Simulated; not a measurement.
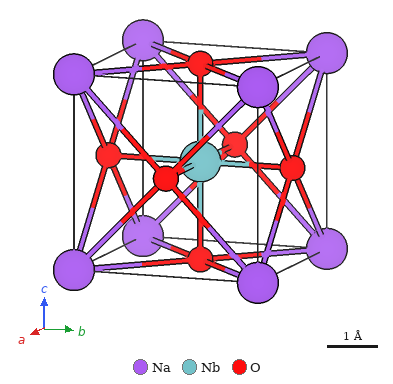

This ball-and-stick model is shown slightly off an axis. The wireframe shows the unit cell.

NaNbO₃, a = 3.948 Å, b = 3.948 Å, c = 4.002 Å, α = 90.00°, β = 90.00°, γ = 90.00°. Strictly the space group is P4/mmm (No. 123, within 0.01 Å). It is a distorted form of a primitive cubic structure, space group Pm-3m (No. 221) within 0.25 Å: cubic perovskite. Starting structure: a structure based on an entry of the Crystallography Open Database. The cell was then strained or its atoms displaced on purpose. It was the input of a calculation with the program.

This one geometry was computed with an electronic-structure code (DFT, plane waves, PAW) at three levels of theory: HSE06, r2SCAN and PBE. It was relaxed with r2SCAN and then strained.

**Which level gives the highest pressure at this volume, and what does that say about its equilibrium volume?**

Highest: PBE (1.5 GPa), which points to the largest equilibrium volume. Lowest, with the smallest volume: HSE06 (-4.9 GPa). Levels within 0.5 GPa of each other can't be told apart.

**How does the band gap change with the level of theory?**

PBE: a gap of 1.66 eV, indirect; r2SCAN: a gap of 2.04 eV, indirect; HSE06: a gap of 2.91 eV, indirect.

**Collect the results in a table.**

| level | cutoff (eV) | k-mesh of the run's cell | gap (eV) | pressure (GPa) |
| --- | --- | --- | --- | --- |
| HSE06 | 420 | 4×4×4 | 2.91 | -4.9 |
| r2SCAN | 500 | 6×6×6 | 2.04 | -2.6 |
| PBE | 420 | 6×6×6 | 1.66 | 1.5 |

Gaps are taken on the k-mesh, the band path or extra points of each run.

Wall time of the runs with 5 atoms in the input: PBE single point, 2.7 s; r2SCAN single point, 5.6 s; HSE06 single point, 41 s. They ran on 4 threads of Arm Neoverse N1. Launch command: `dft run input.yaml --threads 4 --pin off --max-ram 4608MiB --backend cpu --events-out ev --progress --plain --runs-dir out`. Each time covers all that its run computed. The hosts were shared, and the program was a development build.
